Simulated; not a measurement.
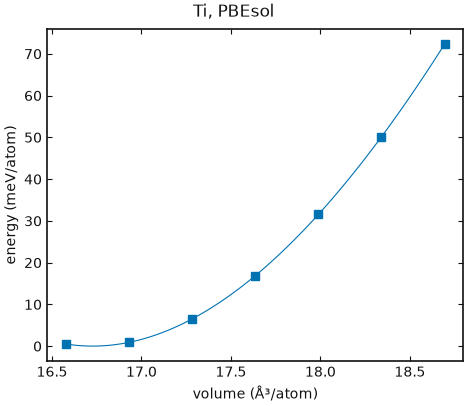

Caption: Energy against volume for Ti, space group P6_3/mmc (No. 194).

A third-order Birch–Murnaghan fit gives V0 = 16.73 Å³/atom, B0 = 118 GPa and B′ = 3.5. The energy rises from 0.50 meV/atom at volume 16.58 Å³/atom to 72.33 meV/atom at 18.69 Å³/atom.

Computed with an electronic-structure code: all-electron LAPW DFT, no spin polarisation; energies at scaled volumes of the given cell, shape and fractions fixed, counted from the fit's minimum, third-order Birch-Murnaghan fit. Level: PBEsol.

```tsv
setting	value
k mesh	10×10×6
occupations	Fermi–Dirac
smearing width	0.05 eV
potentials	all electron LAPW, scalar relativistic
program settings	basis error eV/atom 0.0005
```

Cell as given: a = 2.950 Å, b = 2.950 Å, c = 4.680 Å, α = 90.00°, β = 90.00°, γ = 120.00°; 2 atoms.

Limits of the calculation: the atomic fractions, and in a volume scan the shape, are frozen while scaling, which makes layered, chain and framework solids too stiff.

Run time: a run of the PBEsol equation of state behind this (2 atoms in its input) took 2.8 min of wall time on one thread of Intel Xeon at 2.5 GHz (Skylake/Cascade Lake). The host was shared with other jobs. The program was a development build.
